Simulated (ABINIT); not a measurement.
# Run report: BaO, dielectric calculation (part 2 of 2)

The same run, continued: BaO (2 atoms in the cell); Kohn-Sham DFT of a periodic cell, PBE, PseudoDojo NC SR PBE v0.4.1 standard, no spin polarisation (ABINIT 10.8.3); cutoff 952.4 eV, 4×4×4 k-mesh, fixed occupations. The structure derives from an entry of the Crystallography Open Database.

Geometry of the input (Å; fractional positions):
```
0.0000  2.7500  2.7500
2.7500  0.0000  2.7500
2.7500  2.7500  0.0000
Ba 0.0000  0.0000  0.0000
O  0.5000  0.5000  0.5000
```

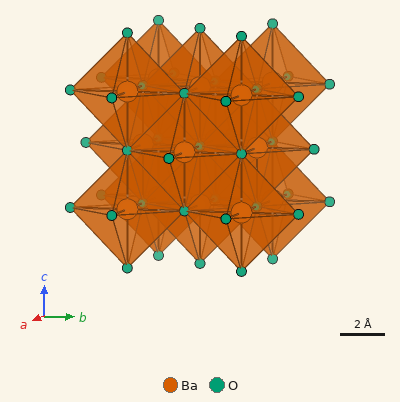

**Figure 1.** The input geometry (polyhedral view of the cell 4 times as large as that of the calculation, set on its symmetry axes, seen slightly off an axis; polyhedra are completed across the faces of the cell).

What the program printed, continued:
```
 Real(R)+Recip(G) space primitive vectors, cartesian coordinates (Bohr,Bohr^-1):
 R(1)=  0.0000000  5.1967468  5.1967468  G(1)= -0.0962140  0.0962140  0.0962140
 R(2)=  5.1967468  0.0000000  5.1967468  G(2)=  0.0962140 -0.0962140  0.0962140
 R(3)=  5.1967468  5.1967468  0.0000000  G(3)=  0.0962140  0.0962140 -0.0962140
 Unit cell volume ucvol=  2.8068854E+02 bohr^3
 Angles (23,13,12)=  6.00000000E+01  6.00000000E+01  6.00000000E+01 degrees
 setup1 : take into account q-point for computing boxcut.

 getcut: wavevector=  0.0000  0.0000  0.0000  ngfft=  40  40  40
         ecut(hartree)=     35.000   => boxcut(ratio)=   2.04369
--------------------------------------------------------------------------------

 ==>  initialize data related to q vector <==

 The list of irreducible perturbations for this q vector is:
    1)    idir= 1    ipert=   3
    2)    idir= 2    ipert=   3
    3)    idir= 3    ipert=   3

================================================================================

--------------------------------------------------------------------------------
 Perturbation wavevector (in red.coord.)   0.000000  0.000000  0.000000
 Perturbation : derivative vs k along direction   1
 The set of symmetries contains only one element for this perturbation.
 symkpt : not enough symmetry to change the number of k points.

--------------------------------------------------------------------------------

--------------------------------------------------------------------------------

 Initialisation of the first-order wave-functions :
  ireadwf=   0

--- !BeginCycle
iteration_state: {dtset: 2, }
solver: {iscf: -3, nstep: 80, nline: 4, wfoptalg: 0, }
tolerances: {tolwfr: 1.00E-18, }
...

     iter   2DEtotal(Ha)        deltaE(Ha) residm    vres2
-ETOT  1  -18.845193153278     -1.885E+01 3.352E-01 0.000E+00
 ETOT  2  -18.906209039789     -6.102E-02 9.558E-03 0.000E+00
 ETOT  3  -18.907912648813     -1.704E-03 2.192E-04 0.000E+00
 ETOT  4  -18.907999466272     -8.682E-05 4.003E-05 0.000E+00
 ETOT  5  -18.908005073291     -5.607E-06 1.223E-06 0.000E+00
 ETOT  6  -18.908005469433     -3.961E-07 2.408E-07 0.000E+00
 ETOT  7  -18.908005499255     -2.982E-08 7.780E-09 0.000E+00
 ETOT  8  -18.908005501591     -2.336E-09 1.516E-09 0.000E+00
 ETOT  9  -18.908005501782     -1.905E-10 5.026E-11 0.000E+00
 ETOT 10  -18.908005501798     -1.606E-11 9.817E-12 0.000E+00
 ETOT 11  -18.908005501799     -1.410E-12 4.053E-13 0.000E+00
 ETOT 12  -18.908005501799     -1.243E-13 7.472E-14 0.000E+00
 ETOT 13  -18.908005501799     -2.842E-14 5.375E-15 0.000E+00
 ETOT 14  -18.908005501799      3.553E-15 1.029E-15 0.000E+00
 ETOT 15  -18.908005501799      1.421E-14 7.353E-17 0.000E+00
 ETOT 16  -18.908005501799      0.000E+00 1.449E-17 0.000E+00
 ETOT 17  -18.908005501799     -3.553E-15 1.033E-18 0.000E+00
 ETOT 18  -18.908005501799      3.553E-15 9.891E-19 0.000E+00

 At SCF step   18   max residual=  9.89E-19 < tolwfr=  1.00E-18 =>converged.
================================================================================

 ----iterations are completed or convergence reached----

 Mean square residual over all n,k,spin=   49.295E-20; max=  98.905E-20
 dfpt_looppert : ek2=    3.5083899323E+01
          f-sum rule ratio=    9.9832464871E-01
 Expectation of eigenvalue derivatives (hartree) for nkpt= 128  k points:
  (in case of degenerate eigenvalues, averaged derivative)
 kpt#   1, nband=  8, wtk=  0.00781, kpt= -0.1250 -0.2500  0.0000 (reduced coord)
  -0.00662   -0.01331    0.03474    0.04192    0.03600    0.02700   -0.14183   -0.10994
 prteigrs : prtvol=0 or 1, do not print more k-points.

 2DEtotal=   -0.1890800550E+02 Ha. Also 2DEtotal=   -0.514513040851E+03 eV
    (  non-var. 2DEtotal :   -1.8908005500E+01 Ha)

--------------------------------------------------------------------------------
 Perturbation wavevector (in red.coord.)   0.000000  0.000000  0.000000
 Perturbation : derivative vs k along direction   2
 The set of symmetries contains only one element for this perturbation.
 symkpt : not enough symmetry to change the number of k points.

--------------------------------------------------------------------------------

--------------------------------------------------------------------------------

 Initialisation of the first-order wave-functions :
  ireadwf=   0

--- !BeginCycle
iteration_state: {dtset: 2, }
solver: {iscf: -3, nstep: 80, nline: 4, wfoptalg: 0, }
tolerances: {tolwfr: 1.00E-18, }
...

     iter   2DEtotal(Ha)        deltaE(Ha) residm    vres2
-ETOT  1  -18.845193154157     -1.885E+01 3.352E-01 0.000E+00
 ETOT  2  -18.906209039542     -6.102E-02 9.558E-03 0.000E+00
 ETOT  3  -18.907912648537     -1.704E-03 2.192E-04 0.000E+00
 ETOT  4  -18.907999465997     -8.682E-05 4.003E-05 0.000E+00
 ETOT  5  -18.908005073016     -5.607E-06 1.223E-06 0.000E+00
 ETOT  6  -18.908005469158     -3.961E-07 2.408E-07 0.000E+00
 ETOT  7  -18.908005498980     -2.982E-08 7.780E-09 0.000E+00
 ETOT  8  -18.908005501316     -2.336E-09 1.516E-09 0.000E+00
 ETOT  9  -18.908005501507     -1.905E-10 5.026E-11 0.000E+00
 ETOT 10  -18.908005501523     -1.608E-11 9.817E-12 0.000E+00
 ETOT 11  -18.908005501524     -1.389E-12 4.053E-13 0.000E+00
 ETOT 12  -18.908005501524     -1.386E-13 7.472E-14 0.000E+00
 ETOT 13  -18.908005501524     -7.105E-15 5.375E-15 0.000E+00
 ETOT 14  -18.908005501524      7.105E-15 1.029E-15 0.000E+00
 ETOT 15  -18.908005501524      0.000E+00 7.353E-17 0.000E+00
 ETOT 16  -18.908005501524      0.000E+00 1.449E-17 0.000E+00
 ETOT 17  -18.908005501524      0.000E+00 1.033E-18 0.000E+00
 ETOT 18  -18.908005501524      3.553E-15 9.891E-19 0.000E+00

 At SCF step   18   max residual=  9.89E-19 < tolwfr=  1.00E-18 =>converged.
================================================================================

 ----iterations are completed or convergence reached----

 Mean square residual over all n,k,spin=   49.278E-20; max=  98.905E-20
 dfpt_looppert : ek2=    3.5083899323E+01
          f-sum rule ratio=    9.9832464869E-01
 Expectation of eigenvalue derivatives (hartree) for nkpt= 128  k points:
  (in case of degenerate eigenvalues, averaged derivative)
 kpt#   1, nband=  8, wtk=  0.00781, kpt= -0.1250 -0.2500  0.0000 (reduced coord)
  -0.02862    0.06876    0.02773    0.02085    0.04182    0.07621    0.13245    0.09751
 prteigrs : prtvol=0 or 1, do not print more k-points.

 2DEtotal=   -0.1890800550E+02 Ha. Also 2DEtotal=   -0.514513040843E+03 eV
    (  non-var. 2DEtotal :   -1.8908005500E+01 Ha)

--------------------------------------------------------------------------------
 Perturbation wavevector (in red.coord.)   0.000000  0.000000  0.000000
 Perturbation : derivative vs k along direction   3
 The set of symmetries contains only one element for this perturbation.
 symkpt : not enough symmetry to change the number of k points.

--------------------------------------------------------------------------------

--------------------------------------------------------------------------------

 Initialisation of the first-order wave-functions :
  ireadwf=   0

--- !BeginCycle
iteration_state: {dtset: 2, }
solver: {iscf: -3, nstep: 80, nline: 4, wfoptalg: 0, }
tolerances: {tolwfr: 1.00E-18, }
...

     iter   2DEtotal(Ha)        deltaE(Ha) residm    vres2
-ETOT  1  -18.845193153880     -1.885E+01 3.352E-01 0.000E+00
 ETOT  2  -18.906209039267     -6.102E-02 9.558E-03 0.000E+00
 ETOT  3  -18.907912648260     -1.704E-03 2.192E-04 0.000E+00
 ETOT  4  -18.907999465722     -8.682E-05 4.003E-05 0.000E+00
 ETOT  5  -18.908005072741     -5.607E-06 1.223E-06 0.000E+00
 ETOT  6  -18.908005468882     -3.961E-07 2.408E-07 0.000E+00
 ETOT  7  -18.908005498705     -2.982E-08 7.780E-09 0.000E+00
 ETOT  8  -18.908005501041     -2.336E-09 1.516E-09 0.000E+00
 ETOT  9  -18.908005501231     -1.905E-10 5.026E-11 0.000E+00
 ETOT 10  -18.908005501247     -1.607E-11 9.817E-12 0.000E+00
 ETOT 11  -18.908005501249     -1.410E-12 4.053E-13 0.000E+00
 ETOT 12  -18.908005501249     -1.386E-13 7.472E-14 0.000E+00
 ETOT 13  -18.908005501249      3.553E-15 5.375E-15 0.000E+00
 ETOT 14  -18.908005501249      3.553E-15 1.029E-15 0.000E+00
 ETOT 15  -18.908005501249     -2.487E-14 7.353E-17 0.000E+00
 ETOT 16  -18.908005501249      1.421E-14 1.449E-17 0.000E+00
 ETOT 17  -18.908005501249     -3.553E-15 1.033E-18 0.000E+00
 ETOT 18  -18.908005501249      3.553E-15 9.891E-19 0.000E+00

 At SCF step   18   max residual=  9.89E-19 < tolwfr=  1.00E-18 =>converged.
================================================================================

 ----iterations are completed or convergence reached----

 Mean square residual over all n,k,spin=   49.254E-20; max=  98.905E-20
 dfpt_looppert : ek2=    3.5083899323E+01
          f-sum rule ratio=    9.9832464868E-01
 Expectation of eigenvalue derivatives (hartree) for nkpt= 128  k points:
  (in case of degenerate eigenvalues, averaged derivative)
 kpt#   1, nband=  8, wtk=  0.00781, kpt= -0.1250 -0.2500  0.0000 (reduced coord)
   0.01762   -0.02772   -0.03123   -0.03138   -0.03891   -0.05161    0.00469    0.00621
 prteigrs : prtvol=0 or 1, do not print more k-points.

 2DEtotal=   -0.1890800550E+02 Ha. Also 2DEtotal=   -0.514513040836E+03 eV
    (  non-var. 2DEtotal :   -1.8908005500E+01 Ha)
================================================================================

 ---- first-order wavefunction calculations are completed ----

 Total localisation tensor (bohr^2) in cartesian coordinates
  WARNING : still subject to testing - especially symmetries.
      direction              matrix element
   alpha     beta       real part   imaginary part
     1        1       1.3687073206   -0.0000000000
     1        2       0.6843536603   -0.0000000000
     1        3       0.6843536603    0.0000000000
     2        1       0.6843536603   -0.0000000000
     2        2       1.3687073207   -0.0000000000
     2        3       0.6843536603   -0.0000000000
     3        1       0.6843536603    0.0000000000
     3        2       0.6843536603   -0.0000000000
     3        3       1.3687073207   -0.0000000000

 respfn : d/dk was computed, but no 2DTE, so no DDB output.

================================================================================
== DATASET  3 ==================================================================

--- !DatasetInfo
iteration_state: {dtset: 3, }
dimensions: {natom: 2, nkpt: 128, mband: 8, nsppol: 1, nspinor: 1, nspden: 1, mpw: 2797, }
cutoff_energies: {ecut:  35.0, pawecutdg:  -1.0, }
electrons: {nelect:   1.60000000E+01, charge:   0.00000000E+00, occopt:   1.00000000E+00, tsmear:   1.00000000E-02, }
meta: {optdriver: 1, rfelfd: 3, }
...

 mkfilename : getwfk/=0, take file _WFK from output of DATASET   1.

 mkfilename : getddk/=0, take file _1WF from output of DATASET   2.

 Exchange-correlation functional for the present dataset will be:
  GGA: Perdew-Burke-Ernzerhof functional - ixc=11
  J.P.Perdew, K.Burke, M.Ernzerhof, PRL 77, 3865 (1996)

 Real(R)+Recip(G) space primitive vectors, cartesian coordinates (Bohr,Bohr^-1):
 R(1)=  0.0000000  5.1967468  5.1967468  G(1)= -0.0962140  0.0962140  0.0962140
 R(2)=  5.1967468  0.0000000  5.1967468  G(2)=  0.0962140 -0.0962140  0.0962140
 R(3)=  5.1967468  5.1967468  0.0000000  G(3)=  0.0962140  0.0962140 -0.0962140
 Unit cell volume ucvol=  2.8068854E+02 bohr^3
 Angles (23,13,12)=  6.00000000E+01  6.00000000E+01  6.00000000E+01 degrees
 setup1 : take into account q-point for computing boxcut.

 getcut: wavevector=  0.0000  0.0000  0.0000  ngfft=  40  40  40
         ecut(hartree)=     35.000   => boxcut(ratio)=   2.04369
--------------------------------------------------------------------------------

 ==>  initialize data related to q vector <==

 The list of irreducible perturbations for this q vector is:
    1)    idir= 1    ipert=   4

================================================================================

 The perturbation idir=   2  ipert=   4 is
 symmetric of a previously calculated perturbation.
 So, its SCF calculation is not needed.

 The perturbation idir=   3  ipert=   4 is
 symmetric of a previously calculated perturbation.
 So, its SCF calculation is not needed.

--------------------------------------------------------------------------------
 Perturbation wavevector (in red.coord.)   0.000000  0.000000  0.000000
 Perturbation : homogeneous electric field along direction   1
 The set of symmetries contains only one element for this perturbation.
 symkpt : not enough symmetry to change the number of k points.

--------------------------------------------------------------------------------

--------------------------------------------------------------------------------

 Initialisation of the first-order wave-functions :
  ireadwf=   0

--- !BeginCycle
iteration_state: {dtset: 3, }
solver: {iscf: 7, nstep: 80, nline: 4, wfoptalg: 0, }
tolerances: {tolvrs: 1.00E-08, }
...

     iter   2DEtotal(Ha)        deltaE(Ha) residm    vres2
-ETOT  1  -73.310402881729     -7.331E+01 1.720E+00 1.441E+04
 ETOT  2  -77.797035000302     -4.487E+00 1.753E-01 1.152E+03
 ETOT  3  -78.168541768367     -3.715E-01 1.016E-02 2.608E+01
 ETOT  4  -78.174965516364     -6.424E-03 1.179E-03 5.917E-01
 ETOT  5  -78.175265086570     -2.996E-04 8.248E-05 1.786E-02
 ETOT  6  -78.175290320861     -2.523E-05 1.159E-05 1.499E-03
 ETOT  7  -78.175292803895     -2.483E-06 7.112E-07 2.318E-05
 ETOT  8  -78.175292990711     -1.868E-07 1.086E-07 3.252E-06
 ETOT  9  -78.175293009087     -1.838E-08 6.131E-09 2.150E-07
 ETOT 10  -78.175293010888     -1.801E-09 1.037E-09 1.654E-08
 ETOT 11  -78.175293011064     -1.768E-10 5.853E-11 1.097E-09

 At SCF step   11       vres2   =  1.10E-09 < tolvrs=  1.00E-08 =>converged.
-open ddk wf file :runo_DS2_1WF7
-open ddk wf file :runo_DS2_1WF8
-open ddk wf file :runo_DS2_1WF9
================================================================================

 ----iterations are completed or convergence reached----

 Mean square residual over all n,k,spin=   50.872E-14; max=  58.532E-12

 2DEtotal=   -0.7817529301E+02 Ha. Also 2DEtotal=   -0.212725809302E+04 eV
    (  non-var. 2DEtotal :   -7.8175287929E+01 Ha)
================================================================================

 ---- first-order wavefunction calculations are completed ----

 ==> Compute Derivative Database <==
 The violation of the charge neutrality conditions
 by the effective charges is as follows :
    atom        electric field
 displacement     direction
       1               1        0.026784        0.000000
       1               2        0.000000        0.000000
       1               3        0.000000        0.000000
       2               1        0.000000        0.000000
       2               2        0.026784        0.000000
       2               3       -0.000000        0.000000
       3               1       -0.000000        0.000000
       3               2       -0.000000        0.000000
       3               3        0.026784        0.000000

 Effective charge tensors after
 imposition of the charge neutrality (if requested by user),
 and eventual restriction to some part :
   atom    displacement
         1         1    2.765215E+00   -6.130604E-16   -6.062982E-16
         1         2   -1.689712E-16    2.765215E+00    6.198226E-16
         1         3    1.689712E-16    6.130604E-16    2.765215E+00
         2         1   -2.765215E+00    6.130604E-16    6.062982E-16
         2         2    1.689712E-16   -2.765215E+00   -6.198226E-16
         2         3   -1.689712E-16   -6.130604E-16   -2.765215E+00
 Now, the imaginary part of the dynamical matrix is zeroed

  Dielectric tensor, in cartesian coordinates,
     j1       j2             matrix element
  dir pert dir pert     real part    imaginary part

   1    4   1    4         4.1922492717        -0.0000000000

   2    4   2    4         4.1922492717        -0.0000000000

   3    4   3    4         4.1922492717        -0.0000000000

  Effective charges, in cartesian coordinates,
  (from electric field response)
   if specified in the inputs, charge neutrality has been imposed
     j1       j2             matrix element
  dir pert dir pert     real part    imaginary part

   1    1   1    4         2.7652154462         0.0000000000
   1    2   1    4        -2.7652154462         0.0000000000

   2    1   2    4         2.7652154462         0.0000000000
   2    2   2    4        -2.7652154462         0.0000000000

   3    1   3    4         2.7652154462         0.0000000000
   3    2   3    4        -2.7652154462         0.0000000000

== END DATASET(S) ==============================================================
================================================================================

 -outvars: echo values of variables after computation  --------
            acell      7.3493098701E+00  7.3493098701E+00  7.3493098701E+00 Bohr
           etotal1    -4.4728933116E+01
           etotal2    -1.8908005501E+01
           etotal3    -7.8175293011E+01
            fcart1    -0.0000000000E+00 -0.0000000000E+00 -0.0000000000E+00
                      -0.0000000000E+00 -0.0000000000E+00 -0.0000000000E+00
            fcart3     0.0000000000E+00  0.0000000000E+00  0.0000000000E+00
                       0.0000000000E+00  0.0000000000E+00  0.0000000000E+00
            rprim      0.0000000000E+00  7.0710678120E-01  7.0710678120E-01
                       7.0710678120E-01  0.0000000000E+00  7.0710678120E-01
                       7.0710678120E-01  7.0710678120E-01  0.0000000000E+00
           strten1    -1.0636459532E-04 -1.0636459532E-04 -1.0636459532E-04
                       0.0000000000E+00  0.0000000000E+00  0.0000000000E+00
           strten3     0.0000000000E+00  0.0000000000E+00  0.0000000000E+00
                       0.0000000000E+00  0.0000000000E+00  0.0000000000E+00
           xangst      0.0000000000E+00  0.0000000000E+00  0.0000000000E+00
                       2.7500000000E+00  2.7500000000E+00  2.7500000000E+00
             xred      0.0000000000E+00  0.0000000000E+00  0.0000000000E+00
                       5.0000000000E-01  5.0000000000E-01  5.0000000000E-01
 Calculation completed.
```

File anaddb.abo:
```
.Version 10.8.3 of ANADDB
================================================================================

 -outvars_anaddb: echo values of input variables ----------------------

 Flags :
     dieflag         2
 Miscellaneous information :
         asr         2

================================================================================

 read the DDB information and perform some checks

  ==== Info on the Cryst% object ====
 Real(R)+Recip(G) space primitive vectors, cartesian coordinates (Bohr,Bohr^-1):
 R(1)=  0.0000000  5.1967468  5.1967468  G(1)= -0.0962140  0.0962140  0.0962140
 R(2)=  5.1967468  0.0000000  5.1967468  G(2)=  0.0962140 -0.0962140  0.0962140
 R(3)=  5.1967468  5.1967468  0.0000000  G(3)=  0.0962140  0.0962140 -0.0962140
 Unit cell volume ucvol=  2.8068854E+02 bohr^3
 Angles (23,13,12)=  6.00000000E+01  6.00000000E+01  6.00000000E+01 degrees
 Time-reversal symmetry is present
 Reduced atomic positions [iatom, xred, symbol]:
    1)    0.0000000  0.0000000  0.0000000  Ba
    2)    0.5000000  0.5000000  0.5000000   O

 DDB file with 3 blocks has been read.

================================================================================

 Dielectric Tensor and Effective Charges

 anaddb : Zero the imaginary part of the Dynamical Matrix at Gamma,
   and impose the ASR on the effective charges

 The violation of the charge neutrality conditions
 by the effective charges is as follows :
    atom        electric field
 displacement     direction
       1               1        0.026784        0.000000
       1               2       -0.000000        0.000000
       1               3       -0.000000        0.000000
       2               1       -0.000000        0.000000
       2               2        0.026784        0.000000
       2               3        0.000000        0.000000
       3               1        0.000000        0.000000
       3               2        0.000000        0.000000
       3               3        0.026784        0.000000

 Effective charge tensors after
 imposition of the charge neutrality (if requested by user),
 and eventual restriction to some part :
   atom    displacement
         1         1    2.765215E+00    9.496584E-17    9.534097E-17
         1         2    9.496584E-17    2.765215E+00   -9.459071E-17
         1         3   -9.496584E-17   -9.496584E-17    2.765215E+00
         2         1   -2.765215E+00   -9.496584E-17   -9.534097E-17
         2         2   -9.496584E-17   -2.765215E+00    9.459071E-17
         2         3    9.496584E-17    9.496584E-17   -2.765215E+00
 Now, the imaginary part of the dynamical matrix is zeroed

================================================================================

 anaddb : the run completed successfully.
```
